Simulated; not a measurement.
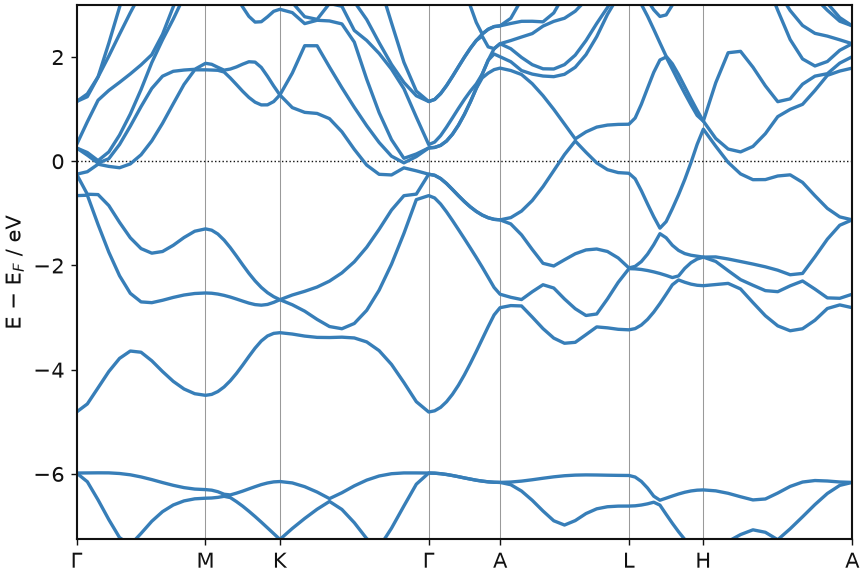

Describe the figure.

Band structure of CdI2-type Ta2N, space group P-3m1, 3 atoms in the cell (a = 3.113 Å, c = 4.870 Å (hexagonal axes)). Method: LDA, all-electron LAPW, no spin polarisation, no spin-orbit coupling, 10×10×6 k mesh, Fermi-Dirac smearing of 0.05 eV. Energies are counted from the Fermi level. The path runs straight from each named point to the next.

A metal: bands cross the Fermi level along this path. At A the nearest levels lie 1.13 eV below and 1.79 eV above the Fermi level.

Spin-orbit coupling is left out, which matters for Ta. The cell is at −14 GPa in this functional. The cell comes from a database of computed structures, and whether it is the stable form of this composition wasn't checked. Bands are joined in order of energy, so crossings between the computed points show as kinks or gaps.

Time and hardware: the LDA band structure behind this (3 atoms in its input) took 43 s of wall time on 2 threads of Arm Neoverse V1, with a peak memory of 0.59 GiB. The host was shared, and the program was a development build.
